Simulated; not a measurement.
Geometry relaxation of Sn₈H₃NO₁₆ (part 1 of 3)

System: Sn₈H₃NO₁₆ (slab, 28 atoms in the cell).
Method: DFT PBE, scalar-relativistic, plane waves, PAW, no spin polarisation.

The structure derives from an entry of the Crystallography Open Database. The input holds or restrains some coordinates. Forces given for the steps count only the free coordinates. It belongs to a series of runs on one base structure; here: 1 NH3 a cell, donor, over a top Sn site.

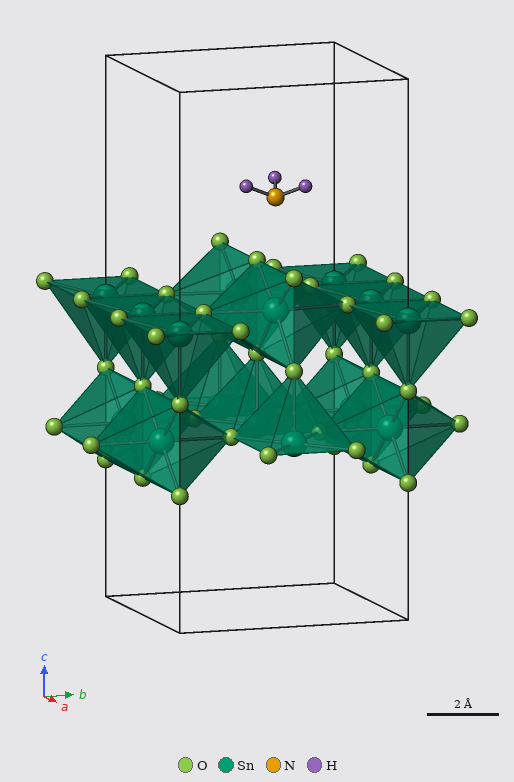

Figure 1. The input geometry (polyhedral view of the cell of the calculation, with the vacuum cut short, seen slightly off an axis; polyhedra are completed across the faces of the cell). An atom can appear more than once, as a periodic image.

### Results in brief

```json
{"quantity": "outcome", "value": "converged under the restraints of the input"}
{"quantity": "electrons treated", "value": "216"}
{"quantity": "free energy", "value": "−57698.3708 eV"}
{"quantity": "work function, top face", "value": "6.13 eV"}
{"quantity": "work function, bottom face", "value": "6.48 eV"}
{"quantity": "Fermi energy", "value": "−1.630 eV"}
{"quantity": "gap on the k-point mesh", "value": "0.10 eV"}
{"quantity": "final volume", "value": "1080.93 Å³"}
{"quantity": "work function (upper face)", "value": "6.13 eV"}
{"quantity": "largest force (length of the vector) at the end, held atoms and coordinates included", "value": "3.349 eV/Å"}
{"quantity": "hardware", "value": "4 threads of Arm Neoverse V2, 24 GiB of memory available, shared host"}
{"quantity": "wall time", "value": "8.1 min (CPU time 25 min)"}
{"quantity": "peak memory", "value": "2.4 GiB"}
```

### Notes

The program warns: the exchange-correlation potential is rough where the density is thin.

### The input
```yaml
crystal:
  lattice:
    - [6.4759818732, 0.0, 0.0]
    - [0.0, 6.8274058871, 0.0]
    - [0.0, 0.0, 24.4476740799]
  atoms:
    - { symbol: O, position: [0.0, 0.0, 0.3272294933] }
    - { symbol: O, position: [0.5, 0.0, 0.3272294933] }
    - { symbol: Sn, position: [0.0, 0.5, 0.3812381308] }
    - { symbol: Sn, position: [0.5, 0.5, 0.3812381308] }
    - { symbol: Sn, position: [0.25, 0.0, 0.3812381308] }
    - { symbol: Sn, position: [0.75, 0.0, 0.3812381308] }
    - { symbol: O, position: [0.25, 0.3066050869, 0.3812381308] }
    - { symbol: O, position: [0.75, 0.3066050869, 0.3812381308] }
    - { symbol: O, position: [0.25, 0.6933949131, 0.3812381308] }
    - { symbol: O, position: [0.75, 0.6933949131, 0.3812381308] }
    - { symbol: O, position: [0.0, 0.0, 0.4352467683] }
    - { symbol: O, position: [0.5, 0.0, 0.4352467683] }
    - { symbol: O, position: [0.0, 0.5, 0.4659756731] }
    - { symbol: O, position: [0.5, 0.5, 0.4659756731] }
    - { symbol: Sn, position: [0.0, 0.0, 0.5176987956] }
    - { symbol: Sn, position: [0.5, 0.0, 0.5176987956] }
    - { symbol: Sn, position: [0.25, 0.5, 0.5270059029] }
    - { symbol: Sn, position: [0.75, 0.5, 0.5270059029] }
    - { symbol: O, position: [0.25, 0.8145040978, 0.5288357021] }
    - { symbol: O, position: [0.75, 0.8145040978, 0.5288357021] }
    - { symbol: O, position: [0.25, 0.1854959022, 0.5288357021] }
    - { symbol: O, position: [0.75, 0.1854959022, 0.5288357021] }
    - { symbol: O, position: [0.0, 0.5, 0.5752855836] }
    - { symbol: O, position: [0.5, 0.5, 0.5752855836] }
    - { symbol: "N", position: [0.75, 0.5, 0.659956215] }
    - { symbol: H, position: [0.6076874795, 0.543145003, 0.6760395446] }
    - { symbol: H, position: [0.7817664331, 0.3615202153, 0.6760395446] }
    - { symbol: H, position: [0.8605460873, 0.5953347817, 0.6760395446] }
basis:
  ecutwfc: 420
kpoints:
  mp_grid: { grid: [3, 2, 1] }
hamiltonian:
  xc: pbe
scf:
  occupations: { method: gaussian, width: 0.05 }
output:
  forces: true
  eigenvalues: true
  write_density: true
  write_potential: true
  elf: true
  volumetric_format: npy
relax:
  adjacent_minimum: "off"
  f_tol: 0.04
  max_steps: 100
  constraints: [{ sites: [0, 1, 2, 3, 4, 5, 6, 7, 8, 9, 10, 11] }]
efield:
  axis: 3
  dipole_correction: true
  ramp_width: 0.04
```

Launch command:
```bash
dft run input.yaml --threads 4 --pin off --max-ram 10240MiB --backend cpu --events-out ev --progress --plain --runs-dir out
```

### The program's output
```
Engine: dft, aarch64-unknown-linux-gnu
Pseudopotentials: kind: paw
Pseudopotential: O, paw, valence charge 6, recommended cutoff 420 eV (normal), O.paw
Pseudopotential: Sn, paw, valence charge 14, recommended cutoff 420 eV (normal), Sn.paw
Pseudopotential: N, paw, valence charge 5, recommended cutoff 420 eV (normal), N.paw
Pseudopotential: H, paw, valence charge 1, recommended cutoff 420 eV (normal), H.paw
Functional definition: PBE
  parameter kappa = 0.804
  parameter beta = 0.06672455060314922
  exchange = pbe_x(kappa = kappa, mu = beta*pi^2/3)
  correlation = pbe_c(beta = beta)
Crystal: 28 atoms, lattice volume = 1080.933 Å³
Basis set: ecut = 420 eV, 21163 PW (Γ), exchange–correlation on 90×96×360 points (8 copies of the dense FFT grid, shifted against one another)
Bands: 136, of which v1, the nominal top of the filled ones, is band 108 counted from 1 (107 counted from 0)
Symmetry: 1 space group operations
Space group: P1 (ITA 1), of the structure as read, at distance tolerance 1.0e-4 Å
k-points: 4 of 6 (time reversal used)
Non-local potential: O, projectors of the file, l = 0: 2, l = 1: 2, l = 2: 1
Non-local potential: Sn, projectors of the file, l = 0: 2, l = 1: 2, l = 2: 2, l = 3: 2
Non-local potential: N, projectors of the file, l = 0: 2, l = 1: 2, l = 2: 1
Non-local potential: H, projectors of the file, l = 0: 2, l = 1: 1
PAW form: soft (Blöchl's): semilocal exchange-correlation on the pseudo side does not see the compensation charge
PAW one-centre angular grid: O, 110 points (default); XC on 64 Gauss nodes
PAW one-centre angular grid: Sn, 590 points (default); XC on 64 Gauss nodes
PAW one-centre angular grid: N, 110 points (default); XC on 64 Gauss nodes
PAW one-centre angular grid: H, 110 points (default); XC on 64 Gauss nodes
Initial density: superposition of atomic densities (neutral atoms: chi_scale 0, normalization atom), corrected by the library's trained network
Initial wavefunctions: pseudopotential atomic-orbital guess
Functional: x = pbe(κ = 0.804, μ = 0.2195149727645171), c = pbe(β = 0.06672455060314922)
SCF iter   1: F=—  HF=-57697.922381 eV  |F-HF|=—  |Δ(HF+E_count)|=         —  Δρ=3.92e-3  dr2=3.78e-1  ethr=1.77e-3  p=0.428 e·Å  D=7.16e-2 V/Å  ΔV_dip=-1.75 eV  dr2_dipole=1.46e-2  V_vac-E_F(+/−)=4.82/6.57 eV  ⟨swp⟩=6.0  Hψ=2180  notcnv=0  defer=63
efield: sawtooth ramp at fractional position 0.9816 (placed from the atoms, in the widest stretch of the axis that holds none; the zero of the levels goes with the place), width 0.0400; the density the first Hamiltonian is built on has a dipole p = 0.428 e·Å; the dipole correction subtracts the counter field D = 7.16e-2 V/Å, which shifts the + side's vacuum level by -1.75 eV against the − side's; the planar-averaged density in the ramp window peaks in size at 8.1e-6 e/Å³
preconditioner: auto → Resta (q_TF=auto, 2.086 Å⁻¹)  ε∞=1.9  [insulator: Δε(μ)=0.612 eV  Ē_g=17.625 eV  σ=0.050 eV  W_gap=1.00  n_scr=156 (ndim 8)  ℏωp=16.6 eV  f_vac=0.657  D(μ)=0.00/eV (n_scr^D=0)  ε∞_Penn≈1.9  vacuum switching on, ρ_ref=2.3e-2 e/Å³]
SCF iter   2: F=—  HF=-57697.912806 eV  |F-HF|=—  |Δ(HF+E_count)|=   9.57e-3  Δρ=4.99e-3  dr2=4.01e-1  ethr=1.75e-4  p=0.305 e·Å  D=5.11e-2 V/Å  ΔV_dip=-1.25 eV  dr2_dipole=3.52e-2  V_vac-E_F(+/−)=5.02/6.26 eV  ⟨swp⟩=2.5  Hψ=871  notcnv=0  defer=92
preconditioner: auto → LDOS  [insulator: Δε(μ)=0.099 eV  Ē_g=17.783 eV  σ=0.050 eV  W_gap=0.83  n_scr=156 (ndim 8)  ℏωp=16.6 eV  f_vac=0.657  D(μ)=4.05/eV (n_scr^D=6)  ε∞_Penn≈1.9  β→1.0]
SCF iter   3: F=—  HF=-57697.868649 eV  |F-HF|=—  |Δ(HF+E_count)|=   4.42e-2  Δρ=1.41e-3  dr2=2.51e-2  ethr=1.75e-4  p=0.397 e·Å  D=6.65e-2 V/Å  ΔV_dip=-1.62 eV  dr2_dipole=1.18e-3  V_vac-E_F(+/−)=4.95/6.57 eV  ⟨swp⟩=2.2  Hψ=864  notcnv=0  defer=90
SCF iter   4: F=—  HF=-57697.863714 eV  |F-HF|=—  |Δ(HF+E_count)|=   4.94e-3  Δρ=5.53e-4  dr2=7.81e-3  ethr=1.16e-5  p=0.384 e·Å  D=6.42e-2 V/Å  ΔV_dip=-1.57 eV  dr2_dipole=5.88e-4  V_vac-E_F(+/−)=4.95/6.52 eV  ⟨swp⟩=2.0  Hψ=900  notcnv=0  defer=90
SCF iter   5: F=—  HF=-57697.862278 eV  |F-HF|=—  |Δ(HF+E_count)|=   1.44e-3  Δρ=2.83e-4  dr2=1.17e-3  ethr=3.62e-6  p=0.375 e·Å  D=6.28e-2 V/Å  ΔV_dip=-1.53 eV  dr2_dipole=1.02e-4  V_vac-E_F(+/−)=4.97/6.51 eV  ⟨swp⟩=2.0  Hψ=897  notcnv=0  defer=90
SCF iter   6: F=—  HF=-57697.862129 eV  |F-HF|=—  |Δ(HF+E_count)|=   1.49e-4  Δρ=1.74e-4  dr2=3.61e-4  ethr=5.40e-7  p=0.371 e·Å  D=6.22e-2 V/Å  ΔV_dip=-1.52 eV  dr2_dipole=3.19e-5  V_vac-E_F(+/−)=4.98/6.50 eV  ⟨swp⟩=2.0  Hψ=712  notcnv=0  defer=90
SCF iter   7: F=—  HF=-57697.862111 eV  |F-HF|=—  |Δ(HF+E_count)|=   1.87e-5  Δρ=7.20e-5  dr2=7.54e-5  ethr=1.67e-7  p=0.369 e·Å  D=6.18e-2 V/Å  ΔV_dip=-1.51 eV  dr2_dipole=1.35e-5  V_vac-E_F(+/−)=4.99/6.50 eV  ⟨swp⟩=2.0  Hψ=755  notcnv=0  defer=90
SCF iter   8: F=-57697.862131 eV  HF=-57697.862124 eV  |F-HF|=7.75e-6  |Δ(HF+E_count)|=   1.30e-5  Δρ=3.80e-5  dr2=2.78e-5  ethr=1.85e-8  p=0.368 e·Å  D=6.17e-2 V/Å  ΔV_dip=-1.51 eV  dr2_dipole=6.69e-6  V_vac-E_F(+/−)=4.99/6.50 eV  ⟨swp⟩=28.0  Hψ=6981  notcnv=0
SCF 1 converged in 8 iterations: F = -57697.862131 eV  dr2 = 2.78e-5
  greatest PAW one-centre occupation: 0.996 electrons in one spin orbital (limit 2), on the Sn atom at site 15 (counted from 0), in its partial waves of l = 2
relax step   1: F+E_penalty+E_count = -57697.86213130 eV  Δ(F+E_penalty+E_count) = +0.000e0 eV  max|allowed force component| = 1.637e0 eV/Å  Δτ_max = 0.0000 Å  (8 SCF iters, dr2 threshold 4.00e-5 eV, accepted)
Initial density: handed on by an earlier stage of this run
Initial wavefunctions: those handed on with the density
iter 1 solved again at ethr=1.78e-4 eV; its pass at ethr=3.10e-3 eV (dr2=3.84e-1 eV) is discarded
SCF iter   1: F=—  HF=-57698.062533 eV  |F-HF|=—  |Δ(HF+E_count)|=         —  Δρ=8.79e-3  dr2=3.86e-1  ethr=1.78e-4  p=0.368 e·Å  D=6.17e-2 V/Å  ΔV_dip=-1.51 eV  dr2_dipole=1.88e-2  V_vac-E_F(+/−)=5.13/6.64 eV  ⟨swp⟩=1.5  Hψ=1910  notcnv=0  defer=82
efield: sawtooth ramp at fractional position 0.9816 (handed on by an earlier solve), width 0.0400; the density the first Hamiltonian is built on has a dipole p = 0.368 e·Å; the dipole correction subtracts the counter field D = 6.17e-2 V/Å, which shifts the + side's vacuum level by -1.51 eV against the − side's; the planar-averaged density in the ramp window peaks in size at 2.3e-6 e/Å³
preconditioner: auto → Resta (q_TF=auto, 2.086 Å⁻¹)  ε∞=1.9  [insulator: Δε(μ)=0.453 eV  Ē_g=17.758 eV  σ=0.050 eV  W_gap=1.00  n_scr=156 (ndim 8)  ℏωp=16.6 eV  f_vac=0.656  D(μ)=0.00/eV (n_scr^D=0)  ε∞_Penn≈1.9  vacuum switching on, ρ_ref=2.3e-2 e/Å³]
SCF iter   2: F=—  HF=-57698.029518 eV  |F-HF|=—  |Δ(HF+E_count)|=   3.30e-2  Δρ=5.01e-3  dr2=4.65e-1  ethr=1.78e-4  p=0.222 e·Å  D=3.72e-2 V/Å  ΔV_dip=-0.91 eV  dr2_dipole=1.31e-1  V_vac-E_F(+/−)=5.30/6.21 eV  ⟨swp⟩=3.0  Hψ=702  notcnv=0  defer=82
preconditioner: auto → LDOS  [insulator: Δε(μ)=0.074 eV  Ē_g=17.777 eV  σ=0.050 eV  W_gap=0.69  n_scr=156 (ndim 8)  ℏωp=16.6 eV  f_vac=0.656  D(μ)=6.59/eV (n_scr^D=20)  ε∞_Penn≈1.9  β→1.0]
SCF iter   3: F=—  HF=-57697.992985 eV  |F-HF|=—  |Δ(HF+E_count)|=   3.65e-2  Δρ=2.02e-3  dr2=3.00e-2  ethr=1.78e-4  p=0.310 e·Å  D=5.19e-2 V/Å  ΔV_dip=-1.27 eV  dr2_dipole=1.99e-3  V_vac-E_F(+/−)=5.17/6.44 eV  ⟨swp⟩=1.5  Hψ=630  notcnv=0  defer=85
SCF iter   4: F=—  HF=-57697.996322 eV  |F-HF|=—  |Δ(HF+E_count)|=   3.34e-3  Δρ=7.52e-4  dr2=6.52e-3  ethr=1.39e-5  p=0.320 e·Å  D=5.35e-2 V/Å  ΔV_dip=-1.31 eV  dr2_dipole=7.84e-4  V_vac-E_F(+/−)=5.15/6.46 eV  ⟨swp⟩=2.8  Hψ=684  notcnv=0  defer=85
SCF iter   5: F=—  HF=-57697.996604 eV  |F-HF|=—  |Δ(HF+E_count)|=   2.82e-4  Δρ=5.22e-4  dr2=3.72e-3  ethr=3.02e-6  p=0.327 e·Å  D=5.48e-2 V/Å  ΔV_dip=-1.34 eV  dr2_dipole=2.58e-4  V_vac-E_F(+/−)=5.14/6.47 eV  ⟨swp⟩=2.0  Hψ=718  notcnv=0  defer=85
SCF iter   6: F=—  HF=-57697.996539 eV  |F-HF|=—  |Δ(HF+E_count)|=   6.51e-5  Δρ=2.85e-4  dr2=9.49e-4  ethr=1.72e-6  p=0.330 e·Å  D=5.53e-2 V/Å  ΔV_dip=-1.35 eV  dr2_dipole=5.59e-5  V_vac-E_F(+/−)=5.13/6.48 eV  ⟨swp⟩=2.0  Hψ=739  notcnv=0  defer=85
SCF iter   7: F=—  HF=-57697.996559 eV  |F-HF|=—  |Δ(HF+E_count)|=   1.97e-5  Δρ=1.05e-4  dr2=1.22e-4  ethr=4.39e-7  p=0.332 e·Å  D=5.56e-2 V/Å  ΔV_dip=-1.36 eV  dr2_dipole=1.46e-6  V_vac-E_F(+/−)=5.13/6.49 eV  ⟨swp⟩=2.2  Hψ=748  notcnv=0  defer=85
SCF iter   8: F=-57697.996589 eV  HF=-57697.996586 eV  |F-HF|=2.77e-6  |Δ(HF+E_count)|=   2.76e-5  Δρ=3.61e-5  dr2=2.16e-5  ethr=4.63e-8  p=0.332 e·Å  D=5.56e-2 V/Å  ΔV_dip=-1.36 eV  dr2_dipole=1.03e-6  V_vac-E_F(+/−)=5.14/6.50 eV  ⟨swp⟩=25.2  Hψ=6056  notcnv=0
SCF 2 converged in 8 iterations: F = -57697.996589 eV  dr2 = 2.16e-5
  greatest PAW one-centre occupation: 0.996 electrons in one spin orbital (limit 2), on the Sn atom at site 14 (counted from 0), in its partial waves of l = 2
relax step   2: F+E_penalty+E_count = -57697.99658921 eV  Δ(F+E_penalty+E_count) = -1.345e-1 eV  max|allowed force component| = 6.265e-1 eV/Å  Δτ_max = 0.1962 Å  (8 SCF iters, dr2 threshold 1.00e-4 eV, accepted)
[... from here on the SCF iterations and repeated set-up lines of each step are left out, up to the last step ...]
SCF 3 converged in 8 iterations: F = -57698.039272 eV  dr2 = 8.28e-6
relax step   3: F+E_penalty+E_count = -57698.03927213 eV  Δ(F+E_penalty+E_count) = -4.268e-2 eV  max|allowed force component| = 1.506e-1 eV/Å  Δτ_max = 0.1949 Å  (8 SCF iters, dr2 threshold 2.45e-5 eV, accepted)
SCF 4 converged in 11 iterations: F = -57698.057533 eV  dr2 = 4.93e-8
relax step   4: F+E_penalty+E_count = -57698.05753284 eV  Δ(F+E_penalty+E_count) = -1.826e-2 eV  max|allowed force component| = 1.076e-1 eV/Å  Δτ_max = 0.1976 Å  (11 SCF iters, accepted)
SCF 5 converged in 11 iterations: F = -57698.070738 eV  dr2 = 7.46e-8
relax step   5: F+E_penalty+E_count = -57698.07073841 eV  Δ(F+E_penalty+E_count) = -1.321e-2 eV  max|allowed force component| = 2.869e-1 eV/Å  Δτ_max = 0.1950 Å  (11 SCF iters, accepted)
SCF 6 converged in 7 iterations: F = -57698.086556 eV  dr2 = 4.15e-5
relax step   6: F+E_penalty+E_count = -57698.08655552 eV  Δ(F+E_penalty+E_count) = -1.582e-2 eV  max|allowed force component| = 5.509e-1 eV/Å  Δτ_max = 0.1952 Å  (7 SCF iters, dr2 threshold 4.21e-5 eV, accepted)
SCF 7 converged in 8 iterations: F = -57698.134695 eV  dr2 = 1.72e-5
relax step   7: F+E_penalty+E_count = -57698.13469465 eV  Δ(F+E_penalty+E_count) = -4.814e-2 eV  max|allowed force component| = 2.438e-1 eV/Å  Δτ_max = 0.2000 Å  (8 SCF iters, dr2 threshold 1.00e-4 eV, accepted)
SCF 8 converged in 9 iterations: F = -57698.162355 eV  dr2 = 6.74e-6
relax step   8: F+E_penalty+E_count = -57698.16235544 eV  Δ(F+E_penalty+E_count) = -2.766e-2 eV  max|allowed force component| = 9.687e-1 eV/Å  Δτ_max = 0.1951 Å  (9 SCF iters, dr2 threshold 1.16e-5 eV, accepted)
SCF 9 converged in 7 iterations: F = -57698.222191 eV  dr2 = 8.03e-5
relax step   9: F+E_penalty+E_count = -57698.22219060 eV  Δ(F+E_penalty+E_count) = -5.984e-2 eV  max|allowed force component| = 4.529e-1 eV/Å  Δτ_max = 0.2000 Å  (7 SCF iters, dr2 threshold 1.00e-4 eV, accepted)
SCF 10 converged in 8 iterations: F = -57698.264248 eV  dr2 = 2.59e-5
relax step  10: F+E_penalty+E_count = -57698.26424839 eV  Δ(F+E_penalty+E_count) = -4.206e-2 eV  max|allowed force component| = 3.143e-1 eV/Å  Δτ_max = 0.1940 Å  (8 SCF iters, dr2 threshold 4.48e-5 eV, accepted)
SCF 11 converged in 9 iterations: F = -57698.292899 eV  dr2 = 9.52e-6
relax step  11: F+E_penalty+E_count = -57698.29289906 eV  Δ(F+E_penalty+E_count) = -2.865e-2 eV  max|allowed force component| = 6.550e-1 eV/Å  Δτ_max = 0.1901 Å  (9 SCF iters, dr2 threshold 2.16e-5 eV, accepted)
SCF 12 converged in 8 iterations: F = -57698.316618 eV  dr2 = 3.49e-5
relax step  12: F+E_penalty+E_count = -57698.31661769 eV  Δ(F+E_penalty+E_count) = -2.372e-2 eV  max|allowed force component| = 8.687e-1 eV/Å  Δτ_max = 0.1931 Å  (8 SCF iters, dr2 threshold 1.00e-4 eV, accepted)
SCF 13 converged in 7 iterations: F = -57698.342594 eV  dr2 = 3.60e-5
relax step  13: F+E_penalty+E_count = -57698.34259403 eV  Δ(F+E_penalty+E_count) = -2.598e-2 eV  max|allowed force component| = 6.563e-1 eV/Å  Δτ_max = 0.1914 Å  (7 SCF iters, dr2 threshold 1.00e-4 eV, accepted)
SCF 14 converged in 6 iterations: F = -57698.361114 eV  dr2 = 8.06e-5
relax step  14: F+E_penalty+E_count = -57698.36111410 eV  Δ(F+E_penalty+E_count) = -1.852e-2 eV  max|allowed force component| = 2.333e-1 eV/Å  Δτ_max = 0.1949 Å  (6 SCF iters, dr2 threshold 1.00e-4 eV, accepted)
SCF 15 converged in 8 iterations: F = -57698.357434 eV  dr2 = 4.99e-6
relax step  15: F+E_penalty+E_count = -57698.35743439 eV  Δ(F+E_penalty+E_count) = +3.680e-3 eV  max|allowed force component| = 1.946e-1 eV/Å  Δτ_max = 0.0840 Å  (8 SCF iters, dr2 threshold 6.87e-6 eV, rejected (line search))
SCF 16 converged in 10 iterations: F = -57698.366840 eV  dr2 = 7.62e-8
relax step  16: F+E_penalty+E_count = -57698.36683989 eV  Δ(F+E_penalty+E_count) = -5.726e-3 eV  max|allowed force component| = 4.083e-2 eV/Å  Δτ_max = 0.0412 Å  (10 SCF iters, accepted)
SCF 17 converged in 14 iterations: F = -57698.370151 eV  dr2 = 1.48e-9
relax step  17: F+E_penalty+E_count = -57698.37015087 eV  Δ(F+E_penalty+E_count) = -3.311e-3 eV  max|allowed force component| = 3.412e-2 eV/Å  Δτ_max = 0.0984 Å  (14 SCF iters, accepted)
```
